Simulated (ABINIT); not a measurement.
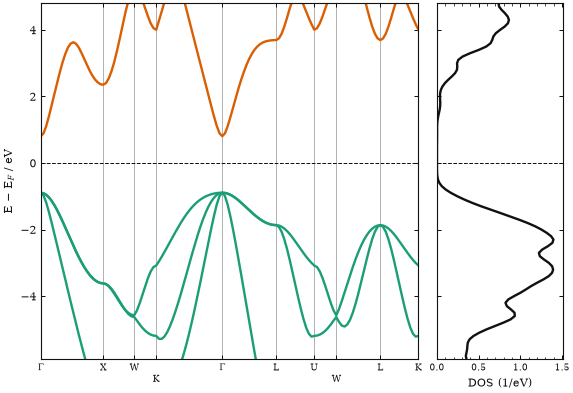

Band structure and density of states. Energies are counted from the Fermi level. The path runs straight from each named point to the next. The DOS curve is built from the levels of the k mesh with Gaussians 0.55 eV wide, which also blur the band edges; ripples of that width can come from the mesh.

### What lattice type does the k path imply?

A face-centred cubic lattice: the path Γ–X–W–K–Γ–L–U–W–L–K runs through the special points of its Brillouin zone.

System: zincblende GaN, space group F-43m (No. 216), 2 atoms in the primitive cell.

```xyz
2
Lattice="0.0000 2.2535 2.2535 2.2535 0.0000 2.2535 2.2535 2.2535 0.0000" Properties=species:S:1:pos:R:3 pbc="T T T"
Ga    0.0000    0.0000    0.0000
N     1.1268    1.1268    1.1268
```

ABINIT 10.8.3 (patched build); PBEsol, PseudoDojo NC SR PBEsol v0.4 stringent, no spin polarisation, no spin-orbit coupling, 10×10×10 k mesh, 1551 eV cutoff.

### Read off the fundamental gap and say whether it is direct.

A semiconductor. The gap along this path is 1.70 eV and direct: both edges lie at Γ.

### What are the direct gaps at U, K and X?

The direct gaps are 7.08 eV at U, 7.08 eV at K and 5.97 eV at X.

LDA, GGA and most meta-GGA functionals understate gaps. The usual form of GaN is wurtzite.

Timing: the PBEsol band structure behind this (2 atoms in its input) took 4.2 min on one thread of Arm Neoverse V2. The command was `abinit run.abi > log 2>&1`. The host was shared, so the time is rough.
